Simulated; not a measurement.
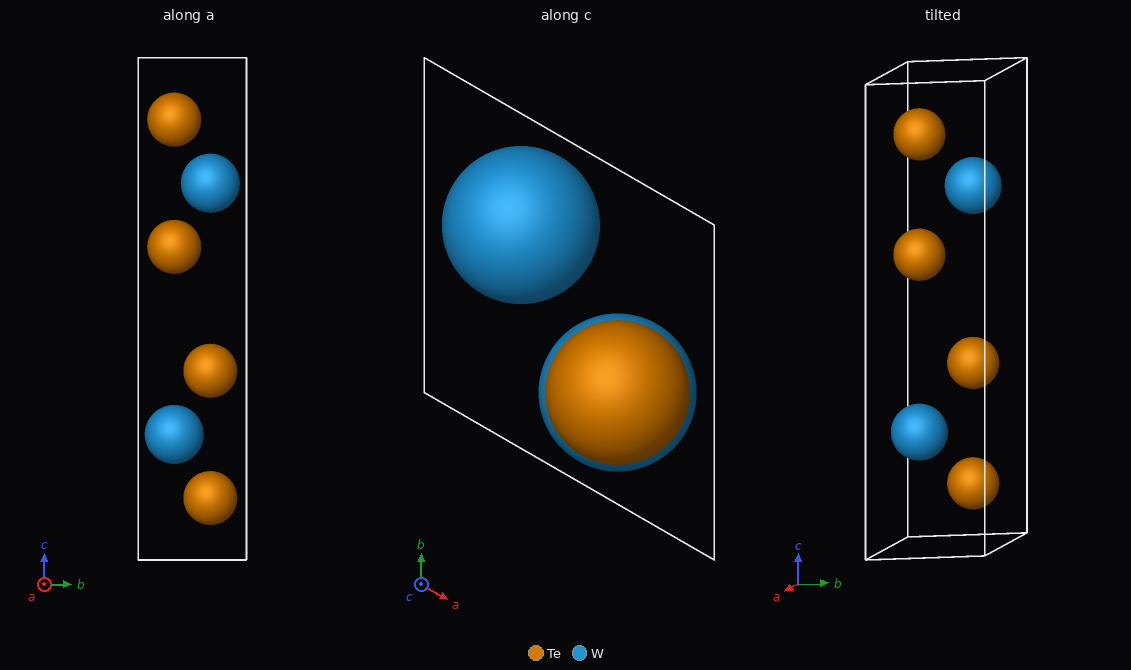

Drawn in the spheres-only manner and seen along the a axis, along the c axis and slightly off an axis. The frame is the conventional unit cell; atoms at its boundary are shown with their periodic copies. Cell: a = 3.539 Å, b = 3.539 Å, c = 14.206 Å, α = 90.00°, β = 90.00°, γ = 120.00°.

Notes on the structure:

The formula is Te$_{2}$W. It takes space group P6_3/mmc (No. 194) on a primitive hexagonal lattice. Prototype: 2H molybdenite (MoS₂) type. The cell comprises 2 formula units: 4 Te, 2 W. Each Te atom is coordinated by three W in a trigonal pyramidal arrangement at about 2.7 Å. About every W there are six Te in a trigonal prismatic arrangement at about 2.7 Å. Some metal-metal contacts may not be counted.

The structure was taken from a structure listed in the Materials Project. What is shown is the relaxed result from DFT, r2SCAN+rVV10, plane waves, PAW.

Run time: the r2SCAN+rVV10 relaxation behind this (6 atoms in its input) took 65 s of wall time on 4 threads of Arm Neoverse V1, with a peak memory of 1.2 GiB. The host was shared, so the time is rough. The program was a development build.
